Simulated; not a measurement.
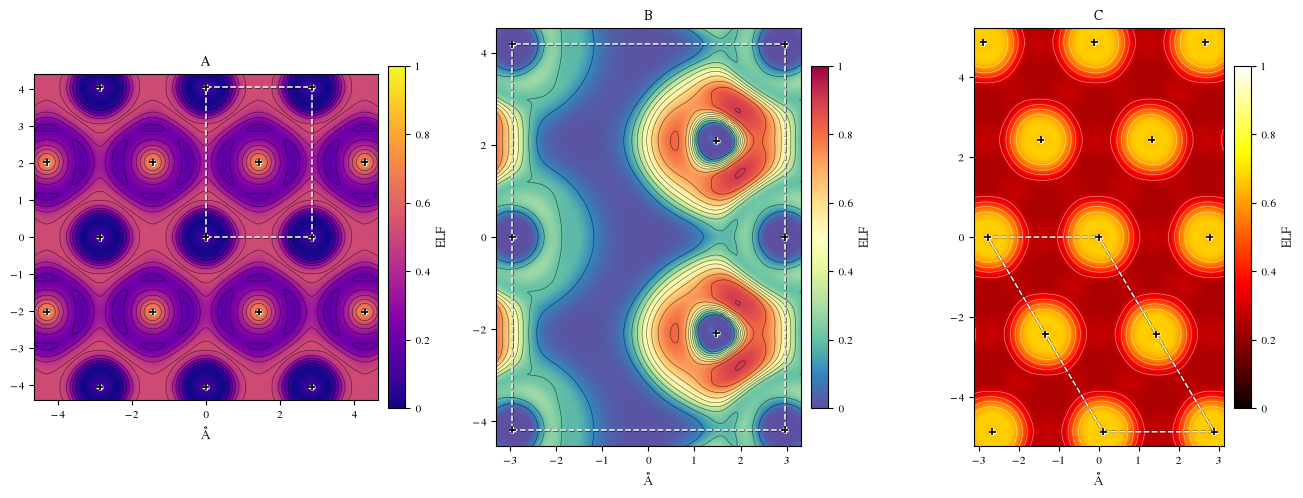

The ELF of 3 systems, each on a plane through atoms (crosses mark nuclei in the plane).

Method: DFT r2SCAN, scalar-relativistic, plane waves, PAW.

System 1: AlNi, the (011̄) plane of the conventional cell. Space group Pm-3m; a cell that goes back to a database of computed crystals (as listed there, or changed since), not necessarily the ambient phase; computed without spin polarisation.

```
Al Ni
1.0
     2.86331    0.00000    0.00000
     0.00000    2.86331    0.00000
     0.00000    0.00000    2.86331
Al Ni
1 1
Direct
  0.50000 0.50000 0.50000
  0.00000 0.00000 0.00000
```

System 2: InP, the (110) plane of the conventional cell. Space group F-43m; a cell that goes back to a database of computed crystals (as listed there, or changed since), not necessarily the ambient phase.

System 3: Pt, the (11̄0) plane of the calculation cell. Space group I4/mmm; a structure from a database of computed crystals, not necessarily the ambient phase; changed on purpose from its base cell (band edges of the strained film's bulk); computed pressure about −2 GPa in this cell.

```
Pt
1.0
     4.00568    0.00000    0.00000
     0.00000    4.00568    0.00000
    -2.00284    0.00000    1.92330
Pt
2
Direct
  0.00000 0.00000 0.00000
  0.50000 0.50000 0.00000
```

Which map belongs to which system?

Panel A is system 1, AlNi: the plane holds Al and Ni. Al–Ni (2.48 Å): the ELF is about 0.40 at the midpoint. Panel B is system 2, InP: the plane holds In and P. In–P (2.56 Å): the ELF peaks at about 0.90 in the valence shell of P, 0.9 Å from its nucleus, and is about 0.55 at the midpoint. Panel C is system 3, Pt: the plane holds Pt. Pt–Pt (2.78 Å): the ELF is about 0.30 at the midpoint: no localised pair shows between them.

Wall time of the runs with 2 atoms in the input: r2SCAN single point (2 runs), 3.1 to 4.8 s each; r2SCAN cell relaxation, 6.2 s. They ran on 8 threads of Intel Xeon at 2.7 GHz. Launch command: `dft run input.yaml --threads 8 --pin off --max-ram 20480MiB --backend cpu --events-out ev --progress --plain --runs-dir out`. This isn't a like-for-like benchmark. The hosts were shared with other jobs. The program was a development build.
